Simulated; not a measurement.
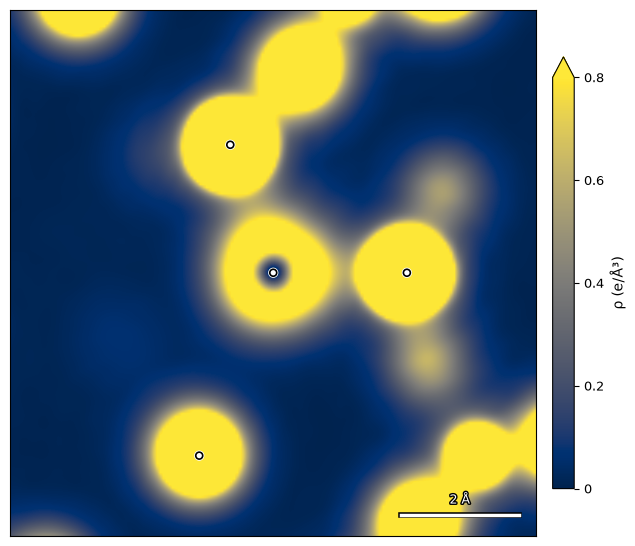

A point defect in TiO2, in a 54-site supercell (relaxed): valence pseudo-density, on a plane through the defect site (centre) and two of its neighbours; periodic copies of the defect may show near the edges. Circles mark nuclei.

Host space group P3_121; k mesh 3×3×1, Gaussian smearing of 0.05 eV; spin-polarised. Periodic copies of the defect are only 9.2 Å apart, so its states may overlap. The defect started at one place with small seeded moments; other sites and spin states weren't tried.

Method: DFT PBE, scalar-relativistic, plane waves, PAW.

Question: Which defect is it: interstitial Li, S on an oxygen site or an oxygen vacancy?

Answer: S on an oxygen site: the site holds an atom whose density differs from that of its host twins. Counted by group, the number of valence electrons is unchanged (the map also holds the semicore shells that the PAW files keep).

Cost: 3 timed runs behind this (inputs of 54 atoms) needed 18 s to 7.1 min of wall time each, on 8 threads of Intel Xeon Platinum 8259CL (Skylake/Cascade Lake). The machines were shared, so the times are rough. The program was a development build.
